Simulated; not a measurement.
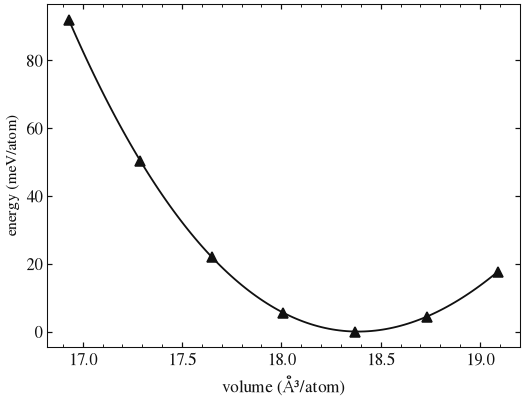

The plot gives the computed energy against volume for Ta, space group Im-3m (No. 229).

The given structure:
```yaml
crystal:
  lattice:
    - [-1.65128, 1.65128, 1.65128]
    - [1.65128, -1.65128, 1.65128]
    - [1.65128, 1.65128, -1.65128]
  atoms:
    - { symbol: Ta, position: [0.00000, 0.00000, 0.00000] }
```

Method: plane-wave DFT, no spin polarisation; energies at scaled volumes of the given cell, shape and fractions fixed, counted from the fit's minimum, third-order Birch-Murnaghan fit. Level: PBE0.

k mesh 6×6×6; occupations Fermi–Dirac; smearing width 0.05 eV; potentials built-in PAW; wave cutoff 420 eV; density cutoff 1680 eV.

This calculation gives: equilibrium volume 18.39 Å³/atom and bulk modulus 224 GPa.

Now the level changes from PBE0 to PBE. The second calculation uses k mesh 11×11×11. What happens?

The equilibrium volume falls from 18.39 to 18.25 Å³/atom (−0.8 %) and the bulk modulus falls from 224 to 195 GPa (−13 %).

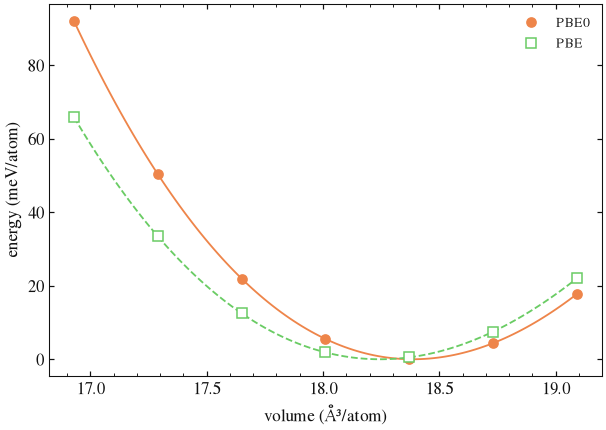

The two results together.

For PBE0, limits of the calculation: coarse k mesh.

V0 and the bulk modulus come from third-order Birch–Murnaghan fits.

Run times: 16 timed runs behind this needed 0.39 to 95 s of wall time each (median 7.2 s), on 2 threads of AMD EPYC 7R13 (Zen 3) or Arm Neoverse V2, plus one NVIDIA H100 GPU for 7 of the runs. The hosts were shared with other jobs. The program was a development build.
